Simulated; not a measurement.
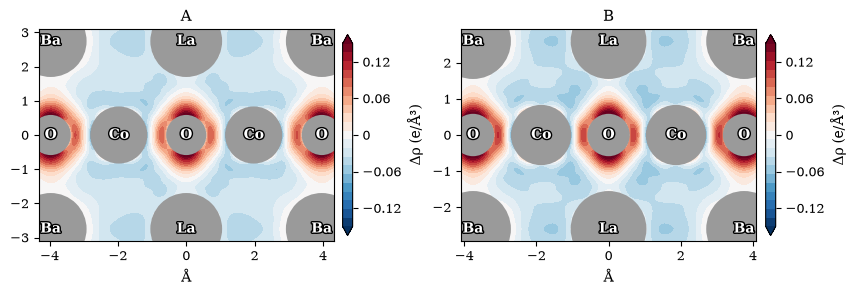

BaLaCo$_{2}$O$_{6}$: deformation density on the (110) plane of the conventional cell at two volumes, with the same fractional coordinates and one colour scale. Grey discs cover the cores.

Space group P4/mmm; spin-polarised. It comes out metallic at this level (no Hubbard term), which in such compounds can be an artefact. The cell comes from a database of computed structures, not from a measurement.

All numbers below come from DFT PBEsol, scalar-relativistic, plane waves, PAW.

Q: Which panel is the larger cell, by how much, and what changes?

A: A is the larger cell: B has 85 % of the volume of A. From A to B, Ba–O goes from 2.75 to 2.60 Å, and Δρ at its midpoint from +0.008 to +0.011 e/Å³. The pressure is −10 GPa in A and 21 GPa in B. Bader charges in A: Ba +1.54, La +2.11, Co +1.44 and O −1.09 e; in B: Ba +1.50, La +2.06, Co +1.46 and O −1.08 e. The rearranged charge is 0.21 e an atom in A and 0.21 e in B. The net moment is 4.16 μB a cell in A and 3.11 μB in B. The scaled cell isn't relaxed: forces reach 0.6 eV/Å.

Run times: 2.9 min (base cell) and 100 s (scaled cell), on 2 threads of Arm Neoverse N1, on a shared host.
